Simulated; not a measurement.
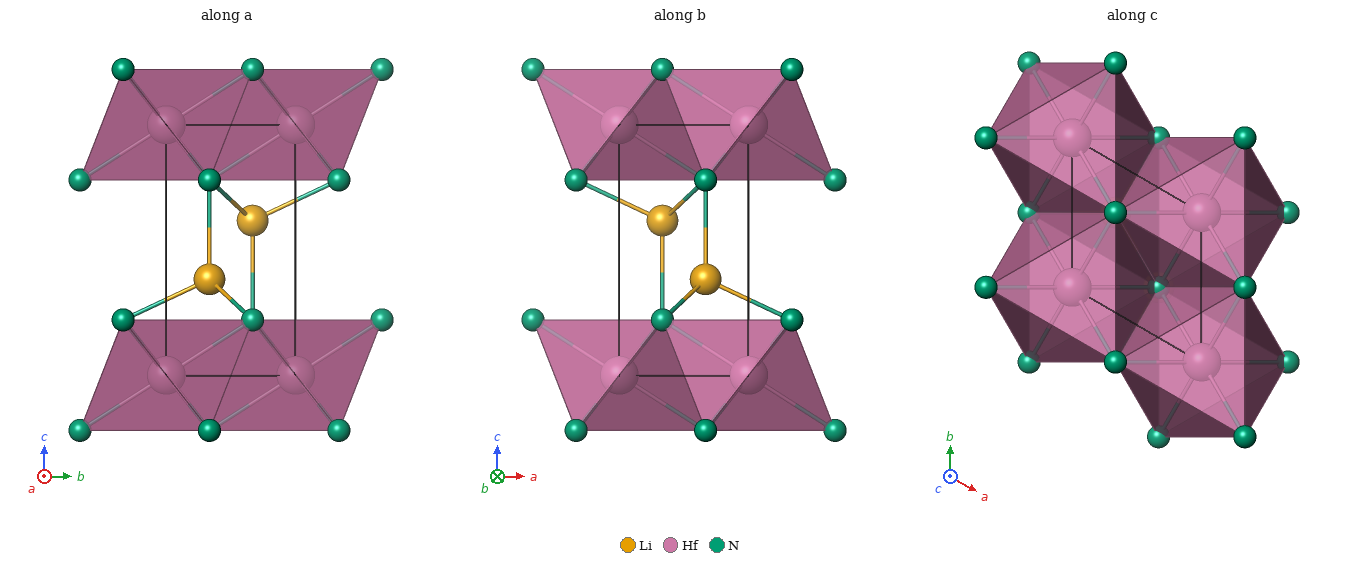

Structure drawing (polyhedral), viewed along the a axis, along the b axis and along the c axis. The frame is the conventional unit cell; atoms at its boundary are shown with their periodic copies. Some atoms of the next cells are drawn as well.

The lattice constants are a = 3.367 Å, b = 3.367 Å, c = 5.641 Å, α = 90.00°, β = 90.00°, γ = 120.00°.

Pairs joined by sticks: Hf–N up to 2.91 Å, Li–N up to 2.59 Å (cut-off distances).

The composition is Li2HfN2.

Question: Which space group describes the structure?

Answer: P-3m1 (No. 164), with Li on 2d, Hf on 1a and N on 2d.

Question: What structure family is shown?

Answer: CaAl₂Si₂ type.

Question: What are the neighbours of Li?

Answer: Each Li has four N in a distorted tetrahedral arrangement at about 2.1 to 2.2 Å. Some metal-metal contacts may not be counted.

Question: What is the coordination of Hf?

Answer: Each Hf has six N in an octahedral arrangement at about 2.3 Å. Some metal-metal contacts may not be counted.

Question: Does the bonding give isolated units, chains, sheets or a framework?

Answer: With all bonds counted the structure is a three-dimensional framework. Leaving out the bonds to Li, what remains is HfN2 layers parallel to (001).

Question: How are the polyhedra built and linked?

Answer: The polyhedra are HfN6 octahedra; they share edges.

Starting structure: a structure listed in the Materials Project. The cell was then strained or its atoms displaced on purpose. It went into a calculation with the program.

At this level of theory the cell isn't at rest (stretched, at -21 GPa and forces up to 0.9 eV/Å), so its distances can differ from those at equilibrium, the more so the softer the solid.

Run time: the LDA single point behind this (5 atoms in its input) took 1.8 s (wall time) on one thread (processor not recorded). The program was a development build.
